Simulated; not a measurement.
**Se: band-structure calculation (part 1 of 2)**

- system: Se (6 atoms in the cell)
- method: DFT, PBE, all-electron LAPW, scalar-relativistic, no spin polarisation

The structure derives from an entry of the Crystallography Open Database. Figures and captions count atoms from 1; the log counts them from 0 in places.

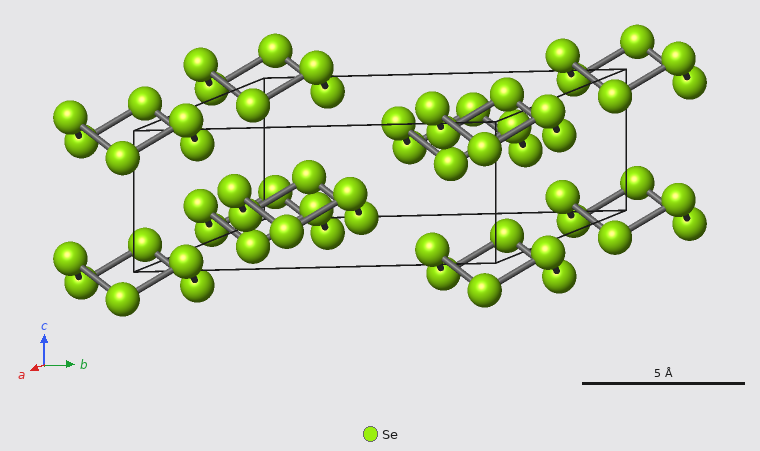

*The structure as given in the input (ball-and-stick view of the cell 3 times as large as that of the calculation, set on its symmetry axes, seen slightly off an axis).*

Near neighbours in the crystal (not all of them lie inside the picture): Se has 2 Se at 2.36 Å.

## The input
```yaml
crystal:
  lattice:
    - [5.6809998619, 3.2799267995, 1.47633]
    - [-5.6809998619, 3.2799267995, 1.47633]
    - [0.0, -6.5598535991, 1.47633]
  atoms:
    - { symbol: Se, position: [0.28066, 0.16251, 0.91818] }
    - { symbol: Se, position: [0.91818, 0.28066, 0.16251] }
    - { symbol: Se, position: [0.16251, 0.91818, 0.28066] }
    - { symbol: Se, position: [0.71934, 0.83749, 0.08182] }
    - { symbol: Se, position: [0.08182, 0.71934, 0.83749] }
    - { symbol: Se, position: [0.83749, 0.08182, 0.71934] }
kpoints:
  mp_grid: { grid: [6, 6, 6] }
  band_path:
    path:
      - [0.0, 0.0, 0.0]
      - [0.5, 0.0, 0.0]
      - [0.5, -0.5, 0.5]
      - [0.200433267, -0.799566733, 0.200433267]
      - [0.200433267, 0.200433267, 0.200433267]
      - [0.0, 0.0, 0.0]
      - [0.5, -0.5, 0.0]
    npoints: 14
scf:
  occupations: { method: fermi_dirac, width: 0.01 }
hamiltonian:
  xc: pbe
  pseudopotentials: { kind: all_electron, lapw: { basis_error: 0.001 } }
output:
  forces: true
  stress: true
  eigenvalues: true
  populations: true
  dos: { projected: true, de: 0.2, e_range: [-14, 8] }
```

Command:
```bash
dft run input.yaml --threads 2 --pin off --max-ram 6144MiB --backend cpu --events-out ev --progress --plain --runs-dir out
```

## The program's output
```
Se: projections on atomic orbitals take those of the free atom 1s2 2s2 2p6 3s2 3p6 3d10 4s2 4p4, of charge +0.00 (hamiltonian.pseudopotentials.projection_atoms)
LAPW: plane waves up to 9.337 Å⁻¹, error target 1.0e-3 eV per atom; small_component_spin mean_spin; Se in spheres of 1.178 Å, 24 of its electrons in bands, Dirac shells [] (how accurate: hamiltonian.pseudopotentials.lapw.basis_error, Limitations)
Engine: dft, x86_64-unknown-linux-gnu
Pseudopotentials: kind: all_electron
Pseudopotential: Se, LAPW, valence charge 24, lapw/all_electron/scalar/gaussian/Se, Koelling and Harmon's equation, gaussian nucleus
Functional definition: PBE
  parameter kappa = 0.804
  parameter beta = 0.06672455060314922
  exchange = pbe_x(kappa = kappa, mu = beta*pi^2/3)
  correlation = pbe_c(beta = beta)
Crystal: 6 atoms, lattice volume = 165.053 Å³
Basis set: ecut = 332.14835532212425 eV, 2243 PW (Γ), FFT grids on a1+a2+a3, a2, a3, exchange–correlation at level 2
Bands: 87, of which v1, the nominal top of the filled ones, is band 72 counted from 1 (71 counted from 0)
Symmetry: 6 space group operations
Space group: R-3 (ITA 148), of the structure as read, at distance tolerance 5.5e-5 Å
k-points: 40 of 216
Non-local potential: Se, projectors of the file, none
Initial density: superposition of atomic densities (chi_scale 0.1, normalization cell)
Initial wavefunctions: plane waves of lowest kinetic energy (no species holds an atomic orbital)
Functional: x = pbe(κ = 0.804, μ = 0.2195149727645171), c = pbe(β = 0.06672455060314922)
iter 1 solved again at ethr=4.54e-4 eV; its pass at ethr=1.00e-1 eV (dr2=6.54e-1 eV) is discarded
SCF iter   1: F=—  HF=-396753.900558 eV  |F-HF|=—  |Δ(HF+E_count)|=         —  Δρ=2.24e-2  dr2=6.52e-1  ethr=4.54e-4  ⟨swp⟩=2.2  Hψ=21540  notcnv=0
preconditioner: auto → Resta (q_TF=auto, 2.667 Å⁻¹)  ε∞=3.1  [insulator: Δε(μ)=1.369 eV  Ē_g=12.036 eV  σ=0.010 eV  W_gap=1.00  n_scr=42 (ndim 8)  ℏωp=17.3 eV  f_vac=0.198  D(μ)=0.00/eV (n_scr^D=0)  ε∞_Penn≈3.1]
SCF iter   2: F=—  HF=-396753.731691 eV  |F-HF|=—  |Δ(HF+E_count)|=   1.69e-1  Δρ=1.26e-2  dr2=2.25e-1  ethr=4.53e-4  ⟨swp⟩=2.1  Hψ=10084  notcnv=0
iter 3 solved again at ethr=4.13e-6 eV; its pass at ethr=1.56e-4 eV (dr2=5.95e-3 eV) is discarded
SCF iter   3: F=—  HF=-396753.685141 eV  |F-HF|=—  |Δ(HF+E_count)|=   4.66e-2  Δρ=1.83e-3  dr2=5.93e-3  ethr=4.13e-6  ⟨swp⟩=2.0  Hψ=17596  notcnv=0
SCF iter   4: F=—  HF=-396753.692702 eV  |F-HF|=—  |Δ(HF+E_count)|=         —  Δρ=6.20e-4  dr2=8.68e-4  ethr=4.11e-6  ⟨swp⟩=2.0  Hψ=10080  notcnv=0
the basis was enlarged: its passes take 1005.5 KiB over the memory plan, 2 of 2 planned eigensolver slots
SCF iter   5: F=—  HF=-396753.692455 eV  |F-HF|=—  |Δ(HF+E_count)|=   2.47e-4  Δρ=1.95e-4  dr2=7.51e-5  ethr=6.03e-7  ⟨swp⟩=3.0  Hψ=10557  notcnv=0
SCF iter   6: F=—  HF=-396753.692507 eV  |F-HF|=—  |Δ(HF+E_count)|=   5.17e-5  Δρ=7.83e-5  dr2=1.17e-5  ethr=5.21e-8  ⟨swp⟩=3.0  Hψ=9996  notcnv=0
SCF iter   7: F=—  HF=-396753.692515 eV  |F-HF|=—  |Δ(HF+E_count)|=   8.85e-6  Δρ=3.95e-5  dr2=3.10e-6  ethr=8.12e-9  ⟨swp⟩=3.0  Hψ=9949  notcnv=0
SCF iter   8: F=—  HF=-396753.692521 eV  |F-HF|=—  |Δ(HF+E_count)|=   5.19e-6  Δρ=1.46e-5  dr2=4.60e-7  ethr=2.15e-9  ⟨swp⟩=3.0  Hψ=10090  notcnv=0
SCF iter   9: F=-396753.692522 eV  HF=-396753.692521 eV  |F-HF|=3.93e-8  |Δ(HF+E_count)|=   8.25e-7  Δρ=3.03e-6  dr2=2.86e-8  ethr=3.19e-10  ⟨swp⟩=3.0  Hψ=10157  notcnv=0
SCF 1 converged in 9 iterations: F = -396753.692522 eV  dr2 = 2.86e-8
NSCF: frozen V_eff on 85 k-points
SCF converged after 9 iterations
Free energy (F): -396753.692522 eV
Harris-Foulkes:  -396753.692521 eV  (|F-HF|=3.93e-8)
Internal energy: -396753.692522 eV  (E = F + TS)
E sigma→0 (E₀):  -396753.692522 eV
Fermi energy:    7.657257 eV
--- Per-component energies (eV) ---
  E_band       = -9895.707880
  E_kinetic    = 406163.943972
  E_xc         = -14371.128712
  E_electrostatic = -788546.507781  (all electrons and nuclei)
  E_smearing   = -0.000000  (= −TS)
  E_closure    = 0.000000  (closes the sum)
  E_atoms      = -396733.032044  (free atoms, spherical and without spin; not in F)
  Σ components = -396753.692522   (vs F -396753.692522, Δ=0.00e0)
  Basis errors (estimates in eV, not in F): energy 5.3e-4 per atom: plane waves 4.9e-4 (2.9e-4 summed), levels above the bands 0.0e0, relativity 5.8e-8, radial functions 4.0e-5, core shells 1.9e-9; eigenvalues (radial functions only) 6.0e-7; not estimated: angular momenta, meshes, grids; target (lapw.basis_error) 1.0e-3; muffin-tin radii Se 1.178 Å
--- Forces (eV/Å), atoms counted from 1 ---
  atom   1  Se     0.16468807     0.33139347     0.27829852
  atom   2  Se    -0.36933920    -0.02307269     0.27829852
  atom   3  Se     0.20465113    -0.30832079     0.27829852
  atom   4  Se    -0.16468807    -0.33139347    -0.27829852
  atom   5  Se     0.36933920     0.02307269    -0.27829852
  atom   6  Se    -0.20465113     0.30832079    -0.27829852
  max |Σ_I F_I| component: 1.11e-16 eV/Å
--- Stress (GPa, compression-positive) ---
        2.804978      -0.000000      -0.000000
       -0.000000       2.804978       0.000000
       -0.000000       0.000000       2.431361
  P = ⅓ Tr σ = 2.6804 GPa (26.804 kbar)
--- Band table (eV; the first three rows and the last of 40) ---
  k-point 0: bands = ["-201.1756", "-201.1755", "-201.1755", "-201.1752", "-201.1752", "-201.1751", "-140.7580", "-140.7572", "-140.7572", "-140.7554", "-140.7554", "-140.7545", "-140.7023", "-140.7017", "-140.7017", "-140.7005", "-140.7005", "-140.7000", "-140.4666", "-140.4666", "-140.4666", "-140.4665", "-140.4665", "-140.4665", "-41.0505", "-41.0271", "-41.0271", "-40.9972", "-40.9961", "-40.9961", "-40.9786", "-40.9786", "-40.9752", "-40.9601", "-40.9601", "-40.9295", "-40.8061", "-40.8039", "-40.8039", "-40.8010", "-40.8010", "-40.8005", "-40.7629", "-40.7616", "-40.7616", "-40.7590", "-40.7590", "-40.7575", "-40.7337", "-40.7203", "-40.7203", "-40.7025", "-40.7025", "-40.6954", "-8.7158", "-6.9920", "-6.9920", "-4.7569", "-4.7569", "-3.0830", "1.4598", "2.1299", "2.6829", "2.6829", "4.3604", "4.3604", "4.9246", "5.7874", "6.2731", "6.2731", "6.3714", "6.3714", "8.8175", "8.8175", "9.6577", "9.8602", "9.8602", "10.0520", "13.3411", "13.6259", "13.6259", "14.0092", "14.0092", "14.4097", "14.7648", "16.3251", "16.7433"]
  k-point 1: bands = ["-201.1756", "-201.1755", "-201.1755", "-201.1752", "-201.1752", "-201.1751", "-140.7580", "-140.7572", "-140.7572", "-140.7554", "-140.7554", "-140.7545", "-140.7023", "-140.7017", "-140.7017", "-140.7005", "-140.7005", "-140.7000", "-140.4666", "-140.4666", "-140.4666", "-140.4665", "-140.4665", "-140.4665", "-41.0506", "-41.0270", "-41.0269", "-40.9972", "-40.9962", "-40.9961", "-40.9787", "-40.9786", "-40.9752", "-40.9603", "-40.9602", "-40.9294", "-40.8061", "-40.8039", "-40.8039", "-40.8010", "-40.8009", "-40.8005", "-40.7629", "-40.7616", "-40.7616", "-40.7589", "-40.7589", "-40.7576", "-40.7337", "-40.7204", "-40.7202", "-40.7025", "-40.7024", "-40.6955", "-8.6417", "-7.0429", "-6.9988", "-4.7626", "-4.6673", "-3.1137", "1.5734", "2.0605", "2.4286", "2.5649", "4.0231", "4.3523", "4.5215", "5.9830", "6.1035", "6.2804", "6.5766", "6.6711", "8.5788", "8.7800", "9.3700", "9.9429", "10.0450", "10.4067", "13.2108", "13.5979", "13.8974", "14.0783", "14.5000", "14.7945", "15.7870", "15.9634", "16.4783"]
  k-point 2: bands = ["-201.1756", "-201.1755", "-201.1755", "-201.1752", "-201.1752", "-201.1751", "-140.7580", "-140.7572", "-140.7572", "-140.7554", "-140.7554", "-140.7545", "-140.7023", "-140.7017", "-140.7017", "-140.7005", "-140.7005", "-140.7000", "-140.4666", "-140.4666", "-140.4666", "-140.4665", "-140.4665", "-140.4665", "-41.0508", "-41.0269", "-41.0265", "-40.9973", "-40.9962", "-40.9960", "-40.9787", "-40.9786", "-40.9751", "-40.9606", "-40.9602", "-40.9293", "-40.8061", "-40.8040", "-40.8039", "-40.8010", "-40.8009", "-40.8004", "-40.7629", "-40.7617", "-40.7616", "-40.7589", "-40.7588", "-40.7576", "-40.7337", "-40.7206", "-40.7200", "-40.7025", "-40.7021", "-40.6958", "-8.4741", "-7.1551", "-7.0134", "-4.7719", "-4.4826", "-3.2131", "1.6304", "1.9124", "2.4218", "2.5331", "3.2669", "4.1159", "4.1842", "5.6314", "6.1134", "6.2669", "6.6482", "6.6804", "8.7859", "8.8848", "9.2093", "10.0678", "10.1680", "10.6333", "13.5726", "13.7797", "14.2933", "14.6169", "15.6328", "15.8106", "16.1171", "16.5098", "16.8529"]
```

Timing: the run behind this (6 atoms in its input) took 71 s of wall time on 2 threads of Intel Xeon 6975P-C (Granite Rapids), with a peak memory of 1 GiB. The host was shared, so the time is rough. The program was a development build.
